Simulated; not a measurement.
## CdSe: single-point calculation (part 2 of 2)

The same run, continued: CdSe (P6₃mc, 4 atoms in the cell); DFT, PBE, paw_fr, spin-orbit coupling; cutoff 420 eV, 10×10×6 k-mesh, Gaussian smearing of 0.05 eV. The structure derives from an entry of the Crystallography Open Database.

Geometry of the input (Å; fractional positions):
```
4.3833  0.0000  0.0000
-2.1917  3.7961  0.0000
0.0000  0.0000  7.1544
Cd 0.6667  0.3333  -0.0004
Cd 0.3333  0.6667  0.4996
Se 0.6667  0.3333  0.3754
Se 0.3333  0.6667  0.8754
```

Output, continued
```
  k-point 55: bands = ["-94.8124", "-94.8124", "-94.8124", "-94.8124", "-59.9287", "-59.9287", "-59.9287", "-59.9287", "-54.1106", "-54.1106", "-54.1106", "-54.1106", "-54.1104", "-54.1104", "-54.1103", "-54.1103", "-40.3764", "-40.3764", "-40.3764", "-40.3764", "-40.3760", "-40.3760", "-40.3760", "-40.3760", "-39.4837", "-39.4837", "-39.4837", "-39.4837", "-39.4820", "-39.4820", "-39.4820", "-39.4820", "-39.4818", "-39.4818", "-39.4818", "-39.4818", "-5.2007", "-5.2007", "-5.1989", "-5.1989", "-1.3011", "-1.3011", "-1.2297", "-1.2297", "-1.1754", "-1.1754", "-1.0373", "-1.0373", "-0.6406", "-0.6406", "-0.5977", "-0.5977", "-0.5592", "-0.5592", "-0.4988", "-0.4988", "-0.3022", "-0.3022", "-0.1760", "-0.1760", "2.8179", "2.8179", "2.9051", "2.9051", "4.4998", "4.4998", "4.5949", "4.5949", "5.6385", "5.6385", "5.6987", "5.6987", "10.2931", "10.2931", "10.3692", "10.3692", "12.3713", "12.3713", "12.4541", "12.4541", "12.8052", "12.8052", "12.8906", "12.8906", "14.7812", "14.7812", "14.9307", "14.9307", "15.9443", "15.9443", "16.0991", "16.0991", "18.2453", "18.2453", "18.3068", "18.3068", "20.0255", "20.0255", "20.0513", "20.0513", "20.4754", "20.4754", "20.5587", "20.5587"]
```

File rho_z.tsv
```
# z_ang	rho[e/angstrom^3]	m_x[e/angstrom^3]	m_y[e/angstrom^3]	m_z[e/angstrom^3]	m_norm[e/angstrom^3]
# format = dft-planar-average/11
# lattice	4.383349379	-0.000000000	0.000000000
# lattice	-2.191674690	3.796091916	0.000000000
# lattice	0.000000000	0.000000000	7.154418679
# sites	4
# site	48	2.191674690	1.265363972	-0.002811325
# site	48	0.000000000	2.530727944	3.574398014
# site	34	2.191674690	1.265363972	2.685718330
# site	34	0.000000000	2.530727944	6.262927669
0.000000	1.351373e0	0.000000e0	0.000000e0	0.000000e0	0.000000e0
0.149050	1.207931e0	0.000000e0	0.000000e0	0.000000e0	0.000000e0
0.298101	9.161452e-1	0.000000e0	0.000000e0	0.000000e0	0.000000e0
0.447151	5.932065e-1	0.000000e0	0.000000e0	0.000000e0	0.000000e0
0.596202	3.366392e-1	0.000000e0	0.000000e0	0.000000e0	0.000000e0
0.745252	1.808878e-1	0.000000e0	0.000000e0	0.000000e0	0.000000e0
0.894302	1.050700e-1	0.000000e0	0.000000e0	0.000000e0	0.000000e0
1.043353	7.330263e-2	0.000000e0	0.000000e0	0.000000e0	0.000000e0
1.192403	6.226461e-2	0.000000e0	0.000000e0	0.000000e0	0.000000e0
1.341454	6.318882e-2	0.000000e0	0.000000e0	0.000000e0	0.000000e0
1.490504	7.285767e-2	0.000000e0	0.000000e0	0.000000e0	0.000000e0
1.639554	9.141154e-2	0.000000e0	0.000000e0	0.000000e0	0.000000e0
1.788605	1.192065e-1	0.000000e0	0.000000e0	0.000000e0	0.000000e0
1.937655	1.603377e-1	0.000000e0	0.000000e0	0.000000e0	0.000000e0
2.086705	2.362253e-1	0.000000e0	0.000000e0	0.000000e0	0.000000e0
2.235756	3.929820e-1	0.000000e0	0.000000e0	0.000000e0	0.000000e0
2.384806	6.827769e-1	0.000000e0	0.000000e0	0.000000e0	0.000000e0
2.533857	1.054234e0	0.000000e0	0.000000e0	0.000000e0	0.000000e0
2.682907	1.272483e0	0.000000e0	0.000000e0	0.000000e0	0.000000e0
2.831957	1.186887e0	0.000000e0	0.000000e0	0.000000e0	0.000000e0
2.981008	9.933907e-1	0.000000e0	0.000000e0	0.000000e0	0.000000e0
3.130058	9.588666e-1	0.000000e0	0.000000e0	0.000000e0	0.000000e0
3.279109	1.109228e0	0.000000e0	0.000000e0	0.000000e0	0.000000e0
3.428159	1.294423e0	0.000000e0	0.000000e0	0.000000e0	0.000000e0
3.577209	1.351373e0	0.000000e0	0.000000e0	0.000000e0	0.000000e0
3.726260	1.207931e0	0.000000e0	0.000000e0	0.000000e0	0.000000e0
3.875310	9.161452e-1	0.000000e0	0.000000e0	0.000000e0	0.000000e0
4.024361	5.932065e-1	0.000000e0	0.000000e0	0.000000e0	0.000000e0
4.173411	3.366392e-1	0.000000e0	0.000000e0	0.000000e0	0.000000e0
4.322461	1.808878e-1	0.000000e0	0.000000e0	0.000000e0	0.000000e0
4.471512	1.050700e-1	0.000000e0	0.000000e0	0.000000e0	0.000000e0
4.620562	7.330263e-2	0.000000e0	0.000000e0	0.000000e0	0.000000e0
4.769612	6.226461e-2	0.000000e0	0.000000e0	0.000000e0	0.000000e0
4.918663	6.318882e-2	0.000000e0	0.000000e0	0.000000e0	0.000000e0
5.067713	7.285767e-2	0.000000e0	0.000000e0	0.000000e0	0.000000e0
5.216764	9.141154e-2	0.000000e0	0.000000e0	0.000000e0	0.000000e0
5.365814	1.192065e-1	0.000000e0	0.000000e0	0.000000e0	0.000000e0
5.514864	1.603377e-1	0.000000e0	0.000000e0	0.000000e0	0.000000e0
5.663915	2.362253e-1	0.000000e0	0.000000e0	0.000000e0	0.000000e0
5.812965	3.929820e-1	0.000000e0	0.000000e0	0.000000e0	0.000000e0
5.962016	6.827769e-1	0.000000e0	0.000000e0	0.000000e0	0.000000e0
6.111066	1.054234e0	0.000000e0	0.000000e0	0.000000e0	0.000000e0
6.260116	1.272483e0	0.000000e0	0.000000e0	0.000000e0	0.000000e0
6.409167	1.186887e0	0.000000e0	0.000000e0	0.000000e0	0.000000e0
6.558217	9.933907e-1	0.000000e0	0.000000e0	0.000000e0	0.000000e0
6.707268	9.588666e-1	0.000000e0	0.000000e0	0.000000e0	0.000000e0
6.856318	1.109228e0	0.000000e0	0.000000e0	0.000000e0	0.000000e0
7.005368	1.294423e0	0.000000e0	0.000000e0	0.000000e0	0.000000e0
```

File v_z.tsv
```
# z_ang	v_es[eV]	v_tot[eV]	b_x[eV]	b_y[eV]	b_z[eV]
# format = dft-planar-average/11
# xc	pbe
# density_cutoff_ev	1680
# datasets	Cd=:simpson_from_first_knot:soft	Se=:simpson_from_first_knot:soft
# lattice	4.383349379	-0.000000000	0.000000000
# lattice	-2.191674690	3.796091916	0.000000000
# lattice	0.000000000	0.000000000	7.154418679
# sites	4
# site	48	2.191674690	1.265363972	-0.002811325
# site	48	0.000000000	2.530727944	3.574398014
# site	34	2.191674690	1.265363972	2.685718330
# site	34	0.000000000	2.530727944	6.262927669
0.000000	2.896028e0	-8.134894e0	0.000000e0	0.000000e0	0.000000e0
0.149050	3.853331e0	-6.605778e0	0.000000e0	0.000000e0	0.000000e0
0.298101	4.746183e0	-4.957592e0	0.000000e0	0.000000e0	0.000000e0
0.447151	5.691583e0	-3.134394e0	0.000000e0	0.000000e0	0.000000e0
0.596202	6.726340e0	-1.166432e0	0.000000e0	0.000000e0	0.000000e0
0.745252	7.859620e0	8.977477e-1	0.000000e0	0.000000e0	0.000000e0
0.894302	8.994595e0	2.854479e0	0.000000e0	0.000000e0	0.000000e0
1.043353	9.911350e0	4.333443e0	0.000000e0	0.000000e0	0.000000e0
1.192403	1.046179e1	4.970817e0	0.000000e0	0.000000e0	0.000000e0
1.341454	1.072485e1	5.094658e0	0.000000e0	0.000000e0	0.000000e0
1.490504	1.073110e1	4.964865e0	0.000000e0	0.000000e0	0.000000e0
1.639554	1.042656e1	4.303237e0	0.000000e0	0.000000e0	0.000000e0
1.788605	9.643787e0	2.955095e0	0.000000e0	0.000000e0	0.000000e0
1.937655	8.489181e0	1.167270e0	0.000000e0	0.000000e0	0.000000e0
2.086705	7.429733e0	-5.424274e-1	0.000000e0	0.000000e0	0.000000e0
2.235756	6.649715e0	-1.999222e0	0.000000e0	0.000000e0	0.000000e0
2.384806	6.019792e0	-3.304883e0	0.000000e0	0.000000e0	0.000000e0
2.533857	5.331254e0	-4.623097e0	0.000000e0	0.000000e0	0.000000e0
2.682907	4.423250e0	-6.087581e0	0.000000e0	0.000000e0	0.000000e0
2.831957	3.402333e0	-7.563623e0	0.000000e0	0.000000e0	0.000000e0
2.981008	2.495949e0	-8.779673e0	0.000000e0	0.000000e0	0.000000e0
3.130058	1.857582e0	-9.578228e0	0.000000e0	0.000000e0	0.000000e0
3.279109	1.643770e0	-9.832037e0	0.000000e0	0.000000e0	0.000000e0
3.428159	2.021324e0	-9.345923e0	0.000000e0	0.000000e0	0.000000e0
3.577209	2.896028e0	-8.134894e0	0.000000e0	0.000000e0	0.000000e0
3.726260	3.853331e0	-6.605778e0	0.000000e0	0.000000e0	0.000000e0
3.875310	4.746183e0	-4.957592e0	0.000000e0	0.000000e0	0.000000e0
4.024361	5.691583e0	-3.134394e0	0.000000e0	0.000000e0	0.000000e0
4.173411	6.726340e0	-1.166432e0	0.000000e0	0.000000e0	0.000000e0
4.322461	7.859620e0	8.977477e-1	0.000000e0	0.000000e0	0.000000e0
4.471512	8.994595e0	2.854479e0	0.000000e0	0.000000e0	0.000000e0
4.620562	9.911350e0	4.333443e0	0.000000e0	0.000000e0	0.000000e0
4.769612	1.046179e1	4.970817e0	0.000000e0	0.000000e0	0.000000e0
4.918663	1.072485e1	5.094658e0	0.000000e0	0.000000e0	0.000000e0
5.067713	1.073110e1	4.964865e0	0.000000e0	0.000000e0	0.000000e0
5.216764	1.042656e1	4.303237e0	0.000000e0	0.000000e0	0.000000e0
5.365814	9.643787e0	2.955095e0	0.000000e0	0.000000e0	0.000000e0
5.514864	8.489181e0	1.167270e0	0.000000e0	0.000000e0	0.000000e0
5.663915	7.429733e0	-5.424274e-1	0.000000e0	0.000000e0	0.000000e0
5.812965	6.649715e0	-1.999222e0	0.000000e0	0.000000e0	0.000000e0
5.962016	6.019792e0	-3.304883e0	0.000000e0	0.000000e0	0.000000e0
6.111066	5.331254e0	-4.623097e0	0.000000e0	0.000000e0	0.000000e0
6.260116	4.423250e0	-6.087581e0	0.000000e0	0.000000e0	0.000000e0
6.409167	3.402333e0	-7.563623e0	0.000000e0	0.000000e0	0.000000e0
6.558217	2.495949e0	-8.779673e0	0.000000e0	0.000000e0	0.000000e0
6.707268	1.857582e0	-9.578228e0	0.000000e0	0.000000e0	0.000000e0
6.856318	1.643770e0	-9.832037e0	0.000000e0	0.000000e0	0.000000e0
7.005368	2.021324e0	-9.345923e0	0.000000e0	0.000000e0	0.000000e0
```

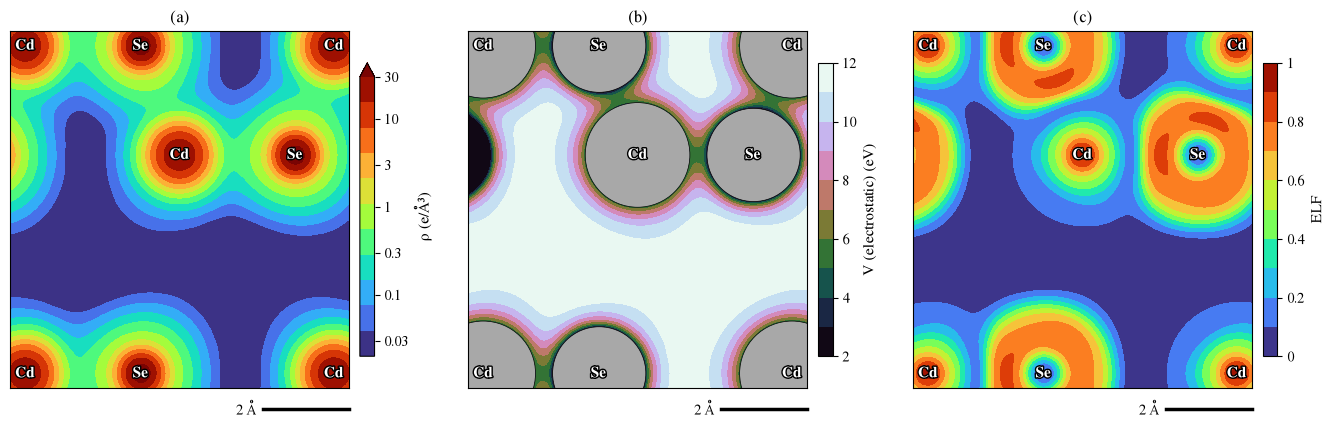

Figure 1. (a) valence charge density (pseudo); (b) electrostatic potential energy of an electron; (c) ELF on the (110) plane of the conventional cell. Grey discs, where drawn, cover atomic cores. Atoms in the plane: Cd and Se. Cd–Se (2.68 Å): ρ is about 0.36 e/Å³ halfway; the ELF peaks at about 0.80 in the valence shell of Se, 0.8 Å from its nucleus, and drops to about 0.15 between the two atoms. Away from the nuclei the density in this plane falls to 0.005 e/Å³ at its lowest. The strong features right at Cd lie inside the PAW spheres (semicore, d or f shells) and say nothing about bonding. Outside the cores the potential energy rises away from the atoms and is highest about 2.6 Å from the nearest atoms; outside the discs it spans about 10 eV, and its zero is arbitrary. In a PAW calculation such maps are meaningful between the atoms, not at the nuclei.

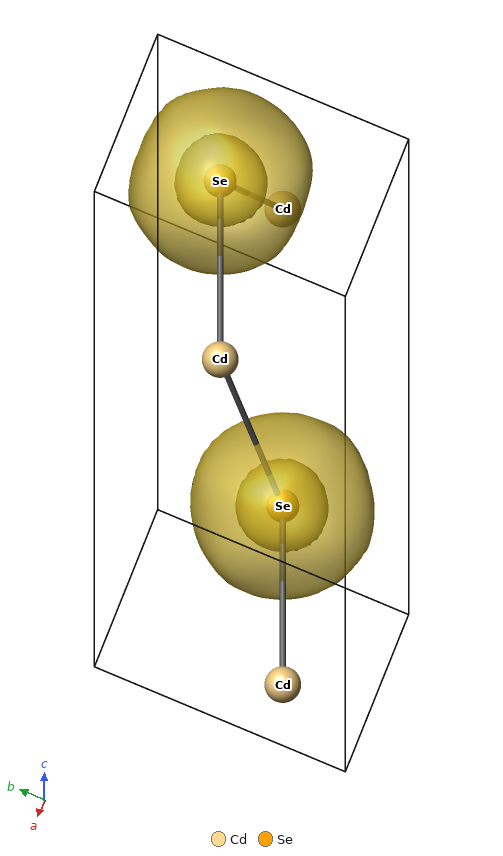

Figure 2. Isosurface of the electron localisation function at 0.7 (yellow), seen at an oblique angle. Only the valence region is drawn (cores and ρ < 0.01 e/Å³ removed). Sticks mark near contacts. The outline is the cell set on symmetry axes. Along the contacts the grid gives the following. Cd–Se (2.68 Å): the ELF peaks at about 0.80 in the valence shell of Se, 0.9 Å from its nucleus, and drops to about 0.15 between the two atoms.

Summary

- outcome: converged
- space group (tolerance 0.01 Å): P6₃mc (186)
- electrons treated: 72
- free energy: −27455.2960 eV
- Fermi energy: 7.024 eV
- gap on the k-point mesh: 0.43 eV
- net moment of the cell: 0.00 μB
- integrated absolute moment: 0.00 μB
- pressure: −0.04 GPa
- largest force (length of the vector): 0.001 eV/Å
- wall time: 58 s (CPU time 3.8 min)
- peak memory: 1.7 GiB

Remarks

Settings noted for this run: scf.n_extra_bands = 32, scf.convergence.dr2_threshold = 1e-08, hamiltonian.pseudopotentials = {"kind": "paw_fr"}, magnetization = {"noncollinear": true, "spin_orbit": true}. Warnings of the run: the SCF threshold is looser than advised for the printed stress.

Hardware used: 4 threads of Arm Neoverse V2. The host was shared, and the program was a development build.
